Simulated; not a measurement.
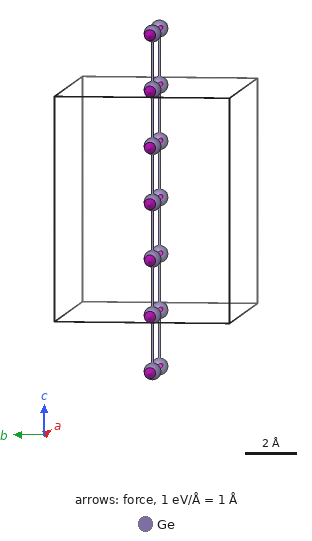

Starting geometry of a wire of composition Ge with the computed forces as purple arrows. The picture is a ball-and-stick view of the 2 repeat of the cell, with the vacuum cut short, seen from a free direction.

Case: ladder chain of atoms.

Level of theory: DFT PBE, scalar-relativistic, plane waves, PAW.

Input
```yaml
crystal:
  lattice:
    - [11.4, 0.0, 0.0]
    - [0.0, 9.3, 0.0]
    - [0.0, 0.0, 4.4903119409]
  atoms:
    - { symbol: Ge, position: [0.3966046593, 0.5, 0.0], spin: 0.5 }
    - { symbol: Ge, position: [0.3966046593, 0.5, 0.5], spin: 0.5 }
    - { symbol: Ge, position: [0.6033953407, 0.5, 0.0], spin: 0.5 }
    - { symbol: Ge, position: [0.6033953407, 0.5, 0.5], spin: 0.5 }
basis:
  ecutwfc: 420
kpoints:
  mp_grid: { grid: [1, 1, 14] }
hamiltonian:
  xc: pbe
scf:
  occupations: { method: gaussian, width: 0.05 }
output:
  forces: true
  stress: true
  eigenvalues: true
  populations: true
  write_density: true
  write_potential: true
  elf: true
  volumetric_format: npy
magnetization:
  spin_polarized: true
relax:
  adjacent_minimum: "off"
  f_tol: 0.01
  max_steps: 45
  cell: { fix: [a, b, alpha, beta, gamma], stress_tol: 0.03 }
```

Run as
```bash
dft run input.yaml --threads 2 --pin off --max-ram 5120MiB --backend cpu --events-out ev --progress --plain --runs-dir out
```

Q: What follows when this structure is relaxed?

A: It isn't relaxed: the largest force vector, on Ge atoms, is 1.27 eV/Å. The atoms end up moving mostly along the starting forces (cosine between the two patterns 1.00). The energy falls by 1.129 eV per cell of the calculation in 5 accepted moves (7 points after the start). The largest force component goes from 1.3 to 0.00028 eV/Å. At 2 points the geometry stayed and the basis and grid were re-selected for the new cell (energy shift of 6.2 meV per cell of the calculation at most each time). The largest moves relative to the structure's centre, 0.074 Å, are those of Ge1, Ge2, Ge3 and Ge4. Along the periodic axis the drawn cell goes c 8.981 → 9.903 Å (+10.3 %). Some distances before and after: Ge1–Ge2 2.245 → 2.476 Å, Ge1–Ge3 2.357 → 2.506 Å. The program noted that the starting moments weren't kept. The run took 110 s on 2 threads of Arm Neoverse V2, with other jobs on the host, peak memory 0.84 GiB.

Limits of the set-up: the k-point mesh may be coarse for a cell with partly filled bands.
